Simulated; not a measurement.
**Geometry relaxation of Sc₃CoC₄ (part 1 of 2)**

System: Sc₃CoC₄ (8 atoms in the cell).
Method: DFT PBE, scalar-relativistic, plane waves, PAW, no spin polarisation.

The structure derives from an entry of the Crystallography Open Database.

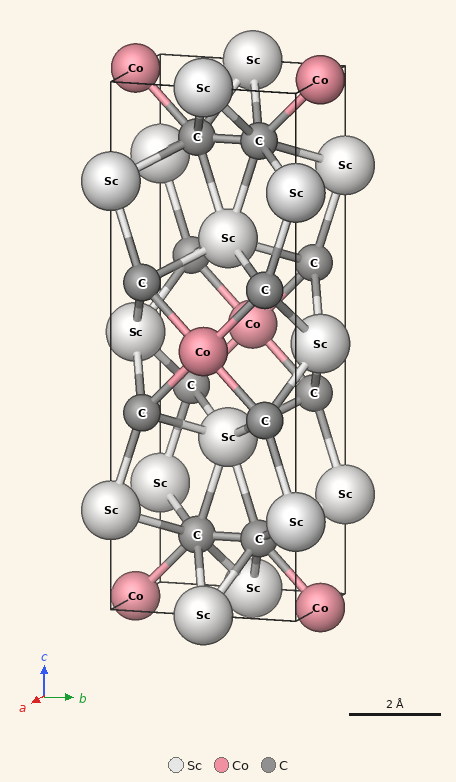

The starting structure (ball-and-stick view of the cell 2 times as large as that of the calculation, set on its symmetry axes, seen slightly off an axis).

**Results in brief**

| quantity | value |
| --- | --- |
| outcome | converged |
| space group (tolerance 0.01 Å) | Immm (71) |
| electrons treated | 66 |
| free energy | −12541.0645 eV |
| Fermi energy | 13.745 eV |
| gap on the k-point mesh | none (metallic) |
| pressure | 4.29 GPa |
| final volume | 86.99 Å³ |
| largest force (length of the vector) at the end | under 0.001 eV/Å |
| final cell | a = 6.539 Å, b = 6.539 Å, c = 6.539 Å, α = 149.84°, β = 141.53°, γ = 49.64° |
| hardware | 4 threads of Arm Neoverse V2, 24 GiB of memory available, shared host |
| wall time | 2 min (CPU time 7.8 min) |
| peak memory | 1.3 GiB |

**Notes**

The run has no spin polarisation, so a magnetic state may lie lower.

**Input**
```yaml
crystal:
  lattice:
    - [-1.7031263043, 2.1530787769, 5.931357016]
    - [1.7031263043, -2.1530787769, 5.931357016]
    - [1.7031263043, 2.1530787769, -5.931357016]
  atoms:
    - { symbol: Sc, position: [0.5, 0.0, 0.5] }
    - { symbol: Sc, position: [0.811764505, 0.811764505, 0.0] }
    - { symbol: Sc, position: [0.188235495, 0.188235495, 0.0] }
    - { symbol: Co, position: [0.0, 0.5, 0.5] }
    - { symbol: C, position: [0.4552541596, 0.6233552069, 0.8318989527] }
    - { symbol: C, position: [0.7914562542, 0.6233552069, 0.1681010473] }
    - { symbol: C, position: [0.5447458404, 0.3766447931, 0.1681010473] }
    - { symbol: C, position: [0.2085437458, 0.3766447931, 0.8318989527] }
basis:
  ecutwfc: 420
kpoints:
  mp_grid: { grid: [14, 14, 14] }
hamiltonian:
  xc: pbe
scf:
  occupations: { method: fermi_dirac, width: 0.1 }
output:
  forces: true
  stress: true
  eigenvalues: true
  write_density: true
  write_potential: true
  elf: true
  volumetric_format: npy
relax:
  adjacent_minimum: "off"
  f_tol: 0.002
  max_steps: 60
  cell: { stress_tol: 0.02, p_target: 4.29 }
```

Launched with:
```bash
dft run input.yaml --threads 4 --pin off --max-ram 10240MiB --backend cpu --events-out ev --progress --plain --runs-dir out
```

**Log**
```
basis.fft_grid_basis auto: the FFT boxes are laid along the combinations [[1, -1, 0], [0, 1, 0], [0, 1, 1]] of the cell's own vectors, 5.490, 6.536 and 3.406 Å long. The dense box has 40×45×24 points. Along the cell's own vectors, as sized, it would have 45×45×45, 2.11 times as many. Of the 8 symmetry operations that the crystal satisfies within crystal.symmetry.tolerance (time reversal apart; of a slab, those that keep its plane) the dense box along the cell's own vectors carries 8, and the one as laid loses 6 of those. basis.fft_grid_basis: typed keeps the cell's own vectors: state it where this run's energies or levels are differenced outside the engine with another run's, or held beside a run that keeps those vectors. Those combinations have planes normal to reciprocal vector 3, as the cell's own vectors have. Each planar average written beside output.write_density, output.write_potential has a row for each plane of the box: 24. The volumetric files lie along those combinations, not along the cell's own vectors: a cube or XSF file states them, and fields.json those of NumPy files.
Engine: dft, aarch64-unknown-linux-gnu
Pseudopotentials: kind: paw
Pseudopotential: Sc, paw, valence charge 11, recommended cutoff 420 eV (normal), Sc.paw
Pseudopotential: Co, paw, valence charge 17, recommended cutoff 420 eV (normal), Co.paw
Pseudopotential: C, paw, valence charge 4, recommended cutoff 420 eV (normal), C.paw
Functional definition: PBE
  parameter kappa = 0.804
  parameter beta = 0.06672455060314922
  exchange = pbe_x(kappa = kappa, mu = beta*pi^2/3)
  correlation = pbe_c(beta = beta)
Crystal: 8 atoms, lattice volume = 87.000 Å³
Basis set: ecut = 420 eV, 1705 PW (Γ), FFT grids on a1−a2, a2, a2+a3, exchange–correlation on 80×90×48 points (8 copies of the dense FFT grid, shifted against one another)
Bands: 41, of which v1, the nominal top of the filled ones, is band 33 counted from 1 (32 counted from 0)
Symmetry: 8 space group operations
Space group: Immm (ITA 71), of the structure as read, at distance tolerance 4.4e-5 Å
k-points: 428 of 2744
Non-local potential: Sc, projectors of the file, l = 0: 3, l = 1: 2, l = 2: 3, l = 3: 1
Non-local potential: Co, projectors of the file, l = 0: 3, l = 1: 2, l = 2: 3, l = 3: 1
Non-local potential: C, projectors of the file, l = 0: 2, l = 1: 2, l = 2: 1
PAW form: soft (Blöchl's): semilocal exchange-correlation on the pseudo side does not see the compensation charge
PAW one-centre angular grid: Sc, 590 points (default); XC on 64 Gauss nodes
PAW one-centre angular grid: Co, 590 points (default); XC on 64 Gauss nodes
PAW one-centre angular grid: C, 110 points (default); XC on 64 Gauss nodes
Initial density: superposition of atomic densities (neutral atoms: chi_scale 0, normalization atom), corrected by the library's trained network
Initial wavefunctions: pseudopotential atomic-orbital guess
Functional: x = pbe(κ = 0.804, μ = 0.2195149727645171), c = pbe(β = 0.06672455060314922)
SCF iter   1: F=—  HF=-12541.063417 eV  |F-HF|=—  |Δ(HF+E_count)|=         —  Δρ=2.33e-3  dr2=1.98e-3  ethr=1.77e-3  ⟨swp⟩=4.3  Hψ=60157  notcnv=0
preconditioner: auto → Kerker (q_TF=auto, 2.606 Å⁻¹)  [metal: Δε(μ)=0.002 eV  Ē_g=14.945 eV  σ=0.100 eV  W_gap=0.00  n_scr=32 (ndim 8)  ℏωp=28.7 eV  f_vac=0.000  D(μ)=2.97/eV (n_scr^D=24)]
SCF iter   2: F=—  HF=-12541.064118 eV  |F-HF|=—  |Δ(HF+E_count)|=   7.01e-4  Δρ=1.14e-3  dr2=5.02e-4  ethr=2.99e-6  ⟨swp⟩=2.6  Hψ=32903  notcnv=0
SCF iter   3: F=—  HF=-12541.064593 eV  |F-HF|=—  |Δ(HF+E_count)|=   4.75e-4  Δρ=4.02e-4  dr2=1.07e-4  ethr=7.61e-7  ⟨swp⟩=2.0  Hψ=23713  notcnv=0
SCF iter   4: F=—  HF=-12541.064615 eV  |F-HF|=—  |Δ(HF+E_count)|=   2.25e-5  Δρ=1.07e-4  dr2=1.28e-5  ethr=1.62e-7  ⟨swp⟩=1.8  Hψ=25467  notcnv=0
SCF iter   5: F=—  HF=-12541.064591 eV  |F-HF|=—  |Δ(HF+E_count)|=   2.39e-5  Δρ=3.15e-5  dr2=1.36e-6  ethr=1.95e-8  ⟨swp⟩=2.4  Hψ=25187  notcnv=0
SCF iter   6: F=—  HF=-12541.064591 eV  |F-HF|=—  |Δ(HF+E_count)|=   4.73e-8  Δρ=1.24e-5  dr2=1.06e-7  ethr=2.05e-9  ⟨swp⟩=2.1  Hψ=24448  notcnv=0
SCF iter   7: F=-12541.064591 eV  HF=-12541.064591 eV  |F-HF|=1.25e-8  |Δ(HF+E_count)|=   1.16e-8  Δρ=5.11e-6  dr2=1.88e-8  ethr=1.52e-10  ⟨swp⟩=8.6  Hψ=102976  notcnv=0
SCF 1 converged in 7 iterations: F = -12541.064591 eV  dr2 = 1.88e-8
  greatest PAW one-centre occupation: 1.000 electrons in one spin orbital (limit 2), on the Co atom at site 3 (counted from 0), in its partial waves of l = 0
relax step   1: F+E_penalty+E_count = -12541.06459112 eV  Δ(F+E_penalty+E_count) = +0.000e0 eV  max|allowed force component| = 1.367e-2 eV/Å  Δτ_max = 0.0000 Å  P = +4.307 GPa  Ω = 87.000 Å³  (7 SCF iters, dr2 threshold 1.00e-7 eV, accepted)
Crystal: 8 atoms, lattice volume = 86.963 Å³
Basis set: ecut = 420 eV, 1697 PW (Γ), FFT grids on a1−a2, a2, a2+a3, exchange–correlation on 80×90×48 points (8 copies of the dense FFT grid, shifted against one another)
Initial density: handed on by an earlier stage of this run
Initial wavefunctions: those handed on with the density
iter 1 solved again at ethr=5.88e-7 eV; its pass at ethr=3.10e-3 eV (dr2=3.88e-4 eV) is discarded
SCF iter   1: F=—  HF=-12541.063768 eV  |F-HF|=—  |Δ(HF+E_count)|=         —  Δρ=5.18e-4  dr2=3.85e-4  ethr=5.88e-7  ⟨swp⟩=2.1  Hψ=83184  notcnv=0
preconditioner: auto → Kerker (q_TF=auto, 2.606 Å⁻¹)  [metal: Δε(μ)=0.003 eV  Ē_g=14.946 eV  σ=0.100 eV  W_gap=0.01  n_scr=32 (ndim 8)  ℏωp=28.7 eV  f_vac=0.000  D(μ)=2.97/eV (n_scr^D=24)]
SCF iter   2: F=—  HF=-12541.063757 eV  |F-HF|=—  |Δ(HF+E_count)|=   1.13e-5  Δρ=2.41e-4  dr2=1.22e-4  ethr=5.83e-7  ⟨swp⟩=1.0  Hψ=17548  notcnv=0
SCF iter   3: F=—  HF=-12541.063745 eV  |F-HF|=—  |Δ(HF+E_count)|=   1.22e-5  Δρ=6.92e-5  dr2=9.36e-6  ethr=1.84e-7  ⟨swp⟩=1.2  Hψ=17637  notcnv=0
SCF iter   4: F=—  HF=-12541.063714 eV  |F-HF|=—  |Δ(HF+E_count)|=   3.06e-5  Δρ=3.64e-5  dr2=9.14e-7  ethr=1.42e-8  ⟨swp⟩=2.0  Hψ=19619  notcnv=0
iter 5 did not close the SCF: its close was put off for the readings that it lacked (scf_convergence_deferred on its scf_iter line)
SCF iter   5: F=-12541.063714 eV  HF=-12541.063714 eV  |F-HF|=7.85e-8  |Δ(HF+E_count)|=   1.64e-7  Δρ=1.50e-5  dr2=1.12e-7  ethr=1.39e-9  ⟨swp⟩=2.0  Hψ=23264  notcnv=0
SCF iter   6: F=-12541.063714 eV  HF=-12541.063714 eV  |F-HF|=3.66e-9  |Δ(HF+E_count)|=   9.97e-9  Δρ=2.96e-6  dr2=1.01e-8  ethr=1.69e-10  ⟨swp⟩=6.6  Hψ=104974  notcnv=0
SCF 2 converged in 6 iterations: F = -12541.063714 eV  dr2 = 1.01e-8
relax step   2: F+E_penalty+E_count = -12541.06371381 eV  Δ(F+E_penalty+E_count) = +8.773e-4 eV  max|allowed force component| = 2.104e-2 eV/Å  Δτ_max = 0.0022 Å  P = +4.358 GPa  Ω = 86.963 Å³  energy of the carried Pulay correction = +6.090e-5 eV  (6 SCF iters, dr2 threshold 1.15e-7 eV, accepted)
Crystal: 8 atoms, lattice volume = 86.984 Å³
iter 1 solved again at ethr=2.40e-7 eV; its pass at ethr=3.10e-3 eV (dr2=1.59e-4 eV) is discarded
SCF iter   1: F=—  HF=-12541.064336 eV  |F-HF|=—  |Δ(HF+E_count)|=         —  Δρ=3.83e-4  dr2=1.54e-4  ethr=2.40e-7  ⟨swp⟩=1.1  Hψ=68255  notcnv=0
preconditioner: auto → Kerker (q_TF=auto, 2.606 Å⁻¹)  [metal: Δε(μ)=0.004 eV  Ē_g=14.946 eV  σ=0.100 eV  W_gap=0.01  n_scr=32 (ndim 8)  ℏωp=28.7 eV  f_vac=0.000  D(μ)=2.97/eV (n_scr^D=24)]
SCF iter   2: F=—  HF=-12541.064340 eV  |F-HF|=—  |Δ(HF+E_count)|=   4.51e-6  Δρ=1.56e-4  dr2=3.83e-5  ethr=2.34e-7  ⟨swp⟩=1.0  Hψ=17548  notcnv=0
SCF iter   3: F=—  HF=-12541.064320 eV  |F-HF|=—  |Δ(HF+E_count)|=   2.02e-5  Δρ=3.54e-5  dr2=3.06e-6  ethr=5.81e-8  ⟨swp⟩=1.0  Hψ=17559  notcnv=0
SCF iter   4: F=—  HF=-12541.064309 eV  |F-HF|=—  |Δ(HF+E_count)|=   1.13e-5  Δρ=1.66e-5  dr2=2.23e-7  ethr=4.63e-9  ⟨swp⟩=2.0  Hψ=19194  notcnv=0
iter 5 did not close the SCF: its close was put off for the readings that it lacked (scf_convergence_deferred on its scf_iter line)
SCF iter   5: F=-12541.064309 eV  HF=-12541.064309 eV  |F-HF|=1.02e-8  |Δ(HF+E_count)|=   4.47e-8  Δρ=4.96e-6  dr2=1.86e-8  ethr=3.38e-10  ⟨swp⟩=2.0  Hψ=21785  notcnv=0
SCF iter   6: F=-12541.064309 eV  HF=-12541.064309 eV  |F-HF|=1.45e-9  |Δ(HF+E_count)|=  8.15e-10  Δρ=1.35e-6  dr2=2.64e-9  ethr=2.82e-11  ⟨swp⟩=6.0  Hψ=96233  notcnv=0
SCF 3 converged in 6 iterations: F = -12541.064309 eV  dr2 = 2.64e-9
relax step   3: F+E_penalty+E_count = -12541.06430870 eV  Δ(F+E_penalty+E_count) = -5.949e-4 eV  max|allowed force component| = 6.008e-3 eV/Å  Δτ_max = 0.0012 Å  P = +4.312 GPa  Ω = 86.984 Å³  energy of the carried Pulay correction = +2.669e-5 eV  (6 SCF iters, dr2 threshold 3.56e-8 eV, accepted)
Crystal: 8 atoms, lattice volume = 86.993 Å³
iter 1 solved again at ethr=1.09e-7 eV; its pass at ethr=3.10e-3 eV (dr2=7.21e-5 eV) is discarded
SCF iter   1: F=—  HF=-12541.064570 eV  |F-HF|=—  |Δ(HF+E_count)|=         —  Δρ=2.97e-4  dr2=6.98e-5  ethr=1.09e-7  ⟨swp⟩=1.3  Hψ=68673  notcnv=0
SCF iter   2: F=—  HF=-12541.064557 eV  |F-HF|=—  |Δ(HF+E_count)|=   1.30e-5  Δρ=1.03e-4  dr2=1.14e-5  ethr=1.06e-7  ⟨swp⟩=1.0  Hψ=17549  notcnv=0
SCF iter   3: F=—  HF=-12541.064552 eV  |F-HF|=—  |Δ(HF+E_count)|=   5.61e-6  Δρ=2.03e-5  dr2=8.19e-7  ethr=1.73e-8  ⟨swp⟩=1.5  Hψ=17878  notcnv=0
SCF iter   4: F=—  HF=-12541.064550 eV  |F-HF|=—  |Δ(HF+E_count)|=   1.89e-6  Δρ=8.72e-6  dr2=8.61e-8  ethr=1.24e-9  ⟨swp⟩=2.0  Hψ=20875  notcnv=0
SCF iter   5: F=—  HF=-12541.064550 eV  |F-HF|=—  |Δ(HF+E_count)|=   1.93e-8  Δρ=2.90e-6  dr2=6.81e-9  ethr=1.31e-10  ⟨swp⟩=2.1  Hψ=22430  notcnv=0
SCF iter   6: F=-12541.064550 eV  HF=-12541.064550 eV  |F-HF|=1.33e-9  |Δ(HF+E_count)|=  1.86e-10  Δρ=1.29e-6  dr2=2.01e-9  ethr=8.20e-12  ⟨swp⟩=7.0  Hψ=89376  notcnv=0
SCF 4 converged in 6 iterations: F = -12541.064550 eV  dr2 = 2.01e-9
relax step   4: F+E_penalty+E_count = -12541.06454983 eV  Δ(F+E_penalty+E_count) = -2.411e-4 eV  max|allowed force component| = 6.628e-3 eV/Å  Δτ_max = 0.0007 Å  P = +4.297 GPa  Ω = 86.993 Å³  energy of the carried Pulay correction = +1.186e-5 eV  (6 SCF iters, dr2 threshold 5.41e-9 eV, accepted)
Crystal: 8 atoms, lattice volume = 86.992 Å³
iter 1 solved again at ethr=4.44e-9 eV; its pass at ethr=3.10e-3 eV (dr2=2.93e-6 eV) is discarded
SCF iter   1: F=—  HF=-12541.064542 eV  |F-HF|=—  |Δ(HF+E_count)|=         —  Δρ=6.17e-5  dr2=2.94e-6  ethr=4.44e-9  ⟨swp⟩=2.0  Hψ=71213  notcnv=0
preconditioner: auto → Kerker (q_TF=auto, 2.606 Å⁻¹)  [metal: Δε(μ)=0.003 eV  Ē_g=14.945 eV  σ=0.100 eV  W_gap=0.01  n_scr=32 (ndim 8)  ℏωp=28.7 eV  f_vac=0.000  D(μ)=2.97/eV (n_scr^D=24)]
SCF iter   2: F=—  HF=-12541.064524 eV  |F-HF|=—  |Δ(HF+E_count)|=   1.77e-5  Δρ=2.38e-5  dr2=5.01e-7  ethr=4.44e-9  ⟨swp⟩=1.1  Hψ=17572  notcnv=0
SCF iter   3: F=—  HF=-12541.064524 eV  |F-HF|=—  |Δ(HF+E_count)|=   1.21e-7  Δρ=4.40e-6  dr2=2.56e-8  ethr=7.59e-10  ⟨swp⟩=2.0  Hψ=22475  notcnv=0
SCF iter   4: F=—  HF=-12541.064524 eV  |F-HF|=—  |Δ(HF+E_count)|=   5.36e-9  Δρ=1.89e-6  dr2=3.09e-9  ethr=3.87e-11  ⟨swp⟩=2.0  Hψ=24387  notcnv=0
iter 5 did not close the SCF: its close was put off for the readings that it lacked (scf_convergence_deferred on its scf_iter line)
SCF iter   5: F=-12541.064524 eV  HF=-12541.064524 eV  |F-HF|=1.76e-10  |Δ(HF+E_count)|=  5.68e-10  Δρ=5.07e-7  dr2=2.97e-10  ethr=4.68e-12  ⟨swp⟩=2.0  Hψ=19882  notcnv=0
SCF iter   6: F=-12541.064524 eV  HF=-12541.064524 eV  |F-HF|=1.20e-10  |Δ(HF+E_count)|=  1.46e-11  Δρ=3.46e-7  dr2=1.41e-10  ethr=1.00e-12  ⟨swp⟩=5.0  Hψ=80081  notcnv=0
SCF 5 converged in 6 iterations: F = -12541.064524 eV  dr2 = 1.41e-10
relax step   5: F+E_penalty+E_count = -12541.06452371 eV  Δ(F+E_penalty+E_count) = +2.612e-5 eV  max|allowed force component| = 1.530e-4 eV/Å  Δτ_max = 0.0001 Å  P = +4.291 GPa  Ω = 86.992 Å³  energy of the carried Pulay correction = +1.365e-5 eV  (6 SCF iters, dr2 threshold 2.75e-9 eV, accepted)
Initial wavefunctions: pseudopotential atomic-orbital guess (no wavefunctions were taken with the density)
iter 1 solved again at ethr=2.08e-7 eV; its pass at ethr=3.10e-3 eV (dr2=1.37e-4 eV) is discarded
SCF iter   1: F=—  HF=-12541.064505 eV  |F-HF|=—  |Δ(HF+E_count)|=         —  Δρ=6.28e-5  dr2=7.32e-8  ethr=2.08e-7  ⟨swp⟩=3.4  Hψ=101488  notcnv=0
eigensolver tolerance schedule: the retry pair's looser diagonalisation over-reported the residual by 1872.38 of it (diagonalisation noise at 0.14 of the residual, at the tolerance the schedule requests for it); recorded, not acted on — ethr = c·dr2/N_el stays at c = 1.0e-1
SCF iter   2: F=—  HF=-12541.064498 eV  |F-HF|=—  |Δ(HF+E_count)|=   7.54e-6  Δρ=3.19e-5  dr2=1.89e-8  ethr=1.11e-10  ⟨swp⟩=3.1  Hψ=36501  notcnv=0
SCF iter   3: F=—  HF=-12541.064501 eV  |F-HF|=—  |Δ(HF+E_count)|=   3.65e-6  Δρ=8.72e-7  dr2=2.03e-10  ethr=2.86e-11  ⟨swp⟩=2.1  Hψ=22228  notcnv=0
SCF iter   4: F=—  HF=-12541.064501 eV  |F-HF|=—  |Δ(HF+E_count)|=   1.05e-9  Δρ=2.81e-7  dr2=3.23e-11  ethr=1.00e-12  ⟨swp⟩=1.7  Hψ=18903  notcnv=0
iter 5 did not close the SCF: its close was put off for the readings that it lacked (scf_convergence_deferred on its scf_iter line)
SCF iter   5: F=-12541.064501 eV  HF=-12541.064501 eV  |F-HF|=3.64e-12  |Δ(HF+E_count)|=  1.82e-11  Δρ=1.38e-7  dr2=9.12e-12  ethr=1.00e-12  ⟨swp⟩=1.0  Hψ=17548  notcnv=0
iter 6 did not close the SCF: its close was put off for the readings that it lacked (scf_convergence_deferred on its scf_iter line)
SCF iter   6: F=-12541.064501 eV  HF=-12541.064501 eV  |F-HF|=1.82e-12  |Δ(HF+E_count)|=  1.27e-11  Δρ=3.92e-8  dr2=1.04e-12  ethr=1.00e-12  ⟨swp⟩=1.0  Hψ=17548  notcnv=0
iter 7 did not close the SCF: its close was put off for the readings that it lacked (scf_convergence_deferred on its scf_iter line)
SCF iter   7: F=-12541.064501 eV  HF=-12541.064501 eV  |F-HF|=1.82e-12  |Δ(HF+E_count)|=  7.28e-12  Δρ=2.09e-8  dr2=2.07e-13  ethr=1.00e-12  ⟨swp⟩=1.0  Hψ=17548  notcnv=0
iter 8 did not close the SCF: its close was put off for the readings that it lacked (scf_convergence_deferred on its scf_iter line)
SCF iter   8: F=-12541.064501 eV  HF=-12541.064501 eV  |F-HF|=1.82e-12  |Δ(HF+E_count)|=  5.46e-12  Δρ=3.46e-9  dr2=9.91e-15  ethr=1.00e-12  ⟨swp⟩=1.0  Hψ=17548  notcnv=0
SCF iter   9: F=-12541.064501 eV  HF=-12541.064501 eV  |F-HF|=0.00e0  |Δ(HF+E_count)|=  3.64e-12  Δρ=1.51e-9  dr2=1.20e-15  ethr=1.00e-12  ⟨swp⟩=3.0  Hψ=52449  notcnv=0
SCF 6 converged in 9 iterations: F = -12541.064501 eV  dr2 = 1.20e-15
relax step   6: F+E_penalty+E_count = -12541.06450122 eV  Δ(F+E_penalty+E_count) = +2.249e-5 eV  max|allowed force component| = 1.468e-4 eV/Å  Δτ_max = 0.0000 Å  P = +4.290 GPa  Ω = 86.992 Å³  stress off target by 1.67e-2 GPa  SCF on the basis re-selected at this cell (its energy is not comparable with the rows above)  (9 SCF iters)
```

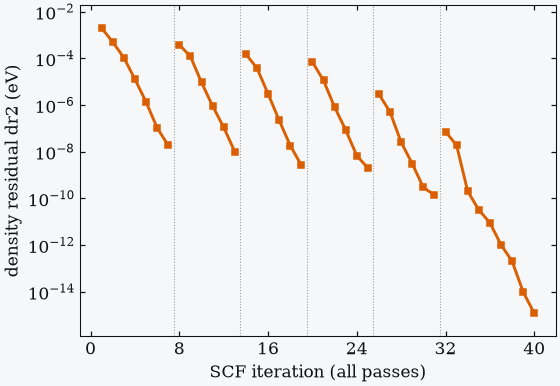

Convergence of the self-consistent field: density residual dr2 against the SCF iteration. The dotted lines part the SCF passes of the relaxation: geometry steps, rejected trials and re-solves on a re-selected basis. The 6 passes take 6 to 9 iterations each, 40 in all.
